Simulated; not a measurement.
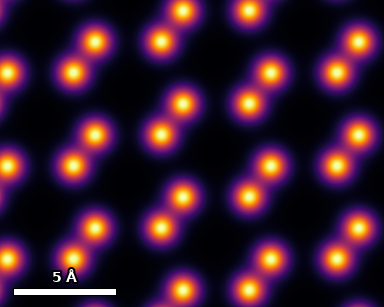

An image along [110] of one of the structures below (computed or model cells, partly hypothetical, each in its standard cell). Simulated as the projected potential of neutral atoms (B = 0.8 Å²) blurred by a 0.99 Å probe, the thin-sample limit of integrated differential phase contrast.

A. Hg
Space group R-3m:H (No. 166). a = 3.756 Å, b = 3.756 Å, c = 6.464 Å, α = 90.00°, β = 90.00°, γ = 120.00°
| atom | site | symmetry | x | y | z |
| --- | --- | --- | --- | --- | --- |
| Hg | 3a | -3m | 0.0000 | 0.0000 | 0.0000 |

B. Hg
Space group Fm-3m (No. 225). a = 4.747 Å, b = 4.747 Å, c = 4.747 Å, α = 90.00°, β = 90.00°, γ = 90.00°
```tsv
atom	site	symmetry	x	y	z
Hg	4a	m-3m	0.0000	0.0000	0.0000
```

C. Hg
Space group Pm-3m (No. 221). a = 3.094 Å, b = 3.094 Å, c = 3.094 Å, α = 90.00°, β = 90.00°, γ = 90.00°
```tsv
atom	site	symmetry	x	y	z
Hg	1a	m-3m	0.0000	0.0000	0.0000
```

D. Hg
Space group Fd-3m:1 (No. 227). a = 7.531 Å, b = 7.531 Å, c = 7.531 Å, α = 90.00°, β = 90.00°, γ = 90.00°
| atom | site | symmetry | x | y | z |
| --- | --- | --- | --- | --- | --- |
| Hg | 8b | -43m | 0.2500 | 0.2500 | 0.7500 |

### Which of them gives this image?

D, Hg. Along [110] the projected cells are A 2.41 × 3.06 Å, 108°; B 2.91 × 2.91 Å, 109°; C 2.19 × 3.09 Å, 90°; D 4.61 × 4.61 Å, 109°. The image repeats as D does.

Structure D: the geometry given to an electronic-structure calculation, possibly off equilibrium; the starting structure was generated, so it need not be a known form of this composition.

Timing: 4 timed runs behind this took 4 to 39 s of wall time each, on 1 to 4 threads of Intel Xeon Platinum 8259CL (Skylake/Cascade Lake), where recorded. Launch command of the longest: `dft run input.yaml --threads 1 --pin off --max-ram 3584MiB --backend cpu --events-out ev --progress --plain --runs-dir out`. Some hosts were shared, and the program was a development build.
